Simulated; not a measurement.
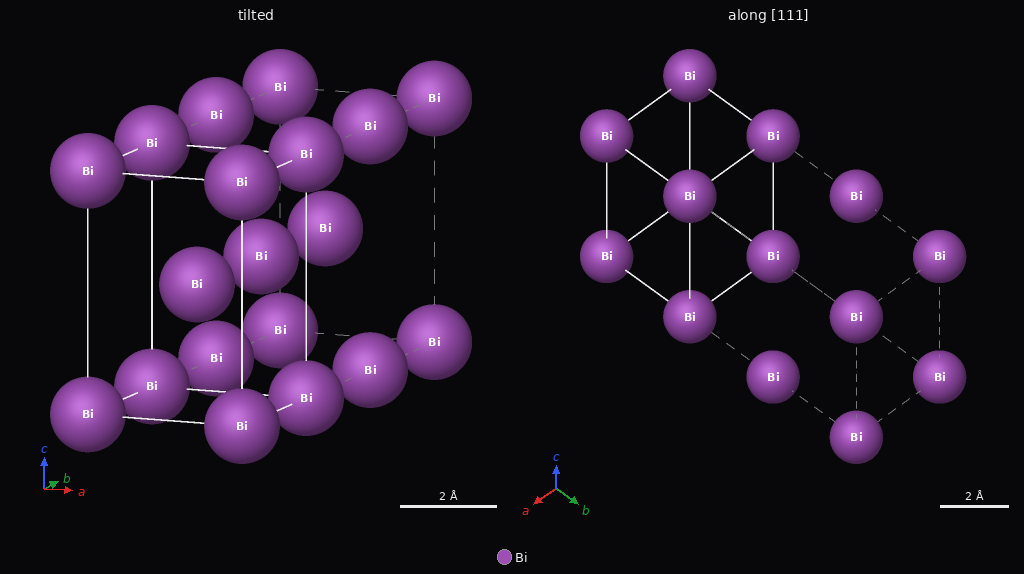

Spheres-only representation of a periodic structure, projected slightly off an axis and along [111]. One conventional unit cell is drawn solid; the view covers 1×3×1 cells. Cell: a = 3.498 Å, b = 3.498 Å, c = 5.191 Å, α = 90.00°, β = 90.00°, γ = 90.00°.

Describe the crystal.

The element is bismuth. The structure has I4/mmm (No. 139) symmetry and a body-centred tetragonal lattice. The cell holds two atoms.

The model was built from a structure listed in the Materials Project, with elements exchanged, so it need not be a known form of the compound. The final geometry of a relaxation with DFT PBE, scalar-relativistic, plane waves, PAW is shown.

Cost: the PBE cell relaxation behind this (4 atoms in its input) took 2.7 min of wall time on one thread of Arm Neoverse V2, with a peak memory of 0.53 GiB. The host was shared with other jobs. The program was a development build.
